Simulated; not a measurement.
# Ni$_{4}$H (slab): what the fields show

Input file:

```
crystal:
  lattice:
    - [2.5119800401, 0.0, 0.0]
    - [-1.25599002, 2.1754385285, 0.0]
    - [0.0, 0.0, 25.1530693423]
  atoms:
    - { symbol: Ni, position: [0.6666666667, 0.3333333333, 0.3379309254], spin: 0.79 }
    - { symbol: Ni, position: [0.3333333333, 0.6666666667, 0.4194725889], spin: 0.83 }
    - { symbol: Ni, position: [0.0, 0.0, 0.5004700952], spin: 0.84 }
    - { symbol: Ni, position: [0.6666666667, 0.3333333333, 0.5809138887], spin: 0.79 }
    - { symbol: H, position: [0.0, 0.0, 0.6031775732], spin: 1.0 }
basis:
  ecutwfc: 420
kpoints:
  mp_grid: { grid: [12, 12, 1] }
hamiltonian:
  xc: rpbe
scf:
  occupations: { method: gaussian, width: 0.1 }
output:
  forces: true
  eigenvalues: true
  populations: true
  write_density: true
  write_potential: true
  elf: true
  volumetric_format: npy
magnetization:
  spin_polarized: true
relax:
  adjacent_minimum: "off"
  f_tol: 0.03
  max_steps: 70
  constraints: [{ sites: [0, 1] }]
efield:
  axis: 3
  dipole_correction: true
```

Run with:

```sh
dft run input.yaml --threads 2 --pin off --max-ram 5120MiB --backend cpu --events-out ev --progress --plain --runs-dir out
```

The fields are those of the relaxed geometry.

Spin-polarised.

Level of theory: DFT RPBE, scalar-relativistic, plane waves, PAW.

The density is the valence pseudo-density of a PAW calculation; it isn't the true density close to the nuclei.

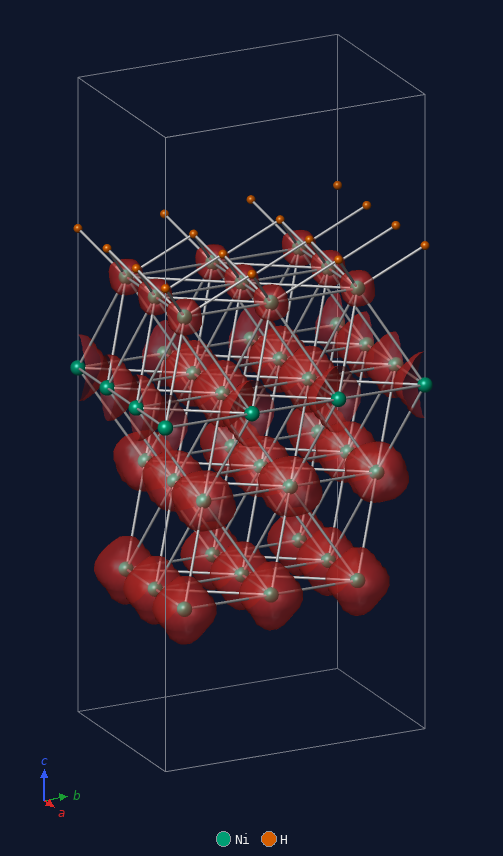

Figure 1. Isosurface of the spin density at +0.15 e/Å³ (red), seen slightly off an axis. Sticks mark near contacts.

Q: Which atoms carry the moments, and with what signs?

A: The largest spin moments sit on Ni: +0.8 μB (×3) in one cell of 5 atoms: parallel main moments (a ferromagnetic arrangement) in this solution. The cell of the calculation (5 atoms) carries 2.3 μB of net spin moment.

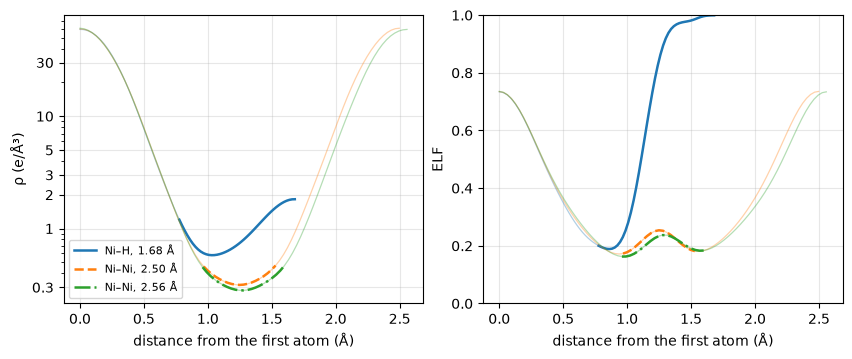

Figure 2. Valence charge density (pseudo) and electron localisation function along straight lines between neighbouring atoms. Thin, pale parts lie inside the atomic spheres.

Q: Compare the contacts.

A: Ni–H (1.68 Å): ρ is about 0.87 e/Å³ halfway; the ELF climbs to about 1 towards the hydrogen.
Ni–Ni (2.50 Å): the density is about 0.32 e/Å³ at the midpoint; the ELF is about 0.25 at the midpoint: no localised pair shows between them.
Ni–Ni (2.56 Å): the density is about 0.28 e/Å³ at the midpoint; the ELF is about 0.25 at the midpoint: no shared electron pair shows on this line.

Q: Metal or insulator at this level of theory?

A: It is metallic or semimetallic at this level of theory: no gap opens.

Time and hardware: the RPBE relaxation behind this (5 atoms in its input) took 43 s on 2 threads of Intel Xeon 6975P-C (Granite Rapids), with a peak memory of 0.6 GiB. The host was shared, so the time is rough. The program was a development build.
